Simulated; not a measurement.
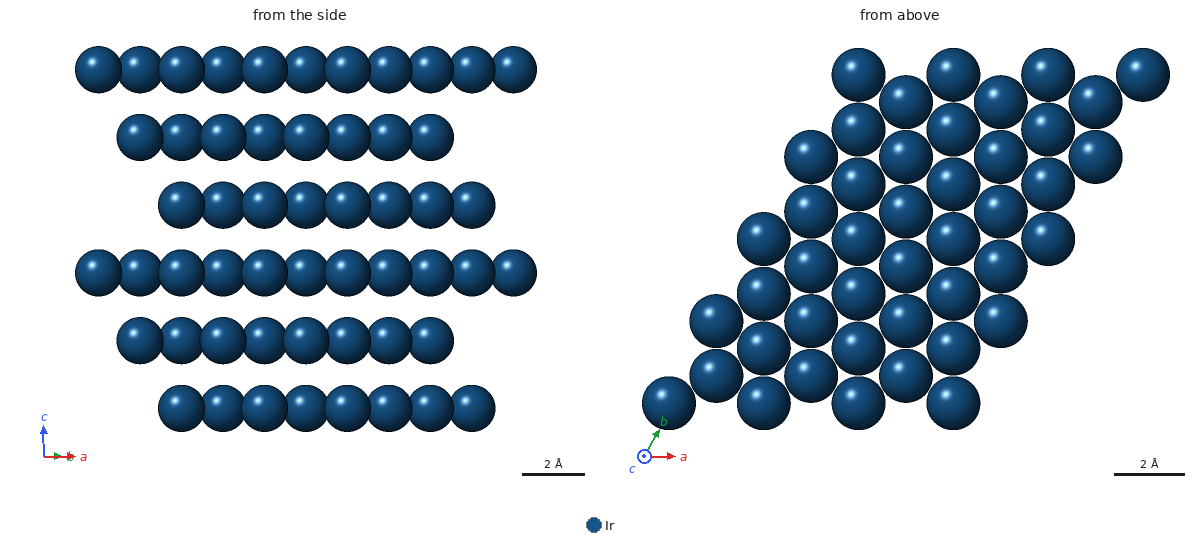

A spheres-only picture of a periodic slab, seen from the side and from above. The surface normal points up in side views; the vacuum is left out. 3×4 cells are drawn in the plane, with atoms at the edges repeated.

The cell holds 6 Ir.

Question: Estimate the thickness.

Answer: About 11 Å from the lowest to the highest atom.

Question: Write the layer sequence, upper face first.

Answer: Six planes: Ir / Ir / Ir / Ir / Ir / Ir.

The cell started as a structure as deposited in the Crystallography Open Database. The crystal was then opened or pressed together across a cut. The program was used for an electronic-structure calculation on it.

Timing: the PBE single point behind this (6 atoms in its input) needed 43 s of wall time on 2 threads of virtual AMD Turin (Zen 5), with a peak memory of 1 GiB. The host was shared, and the program was a development build.
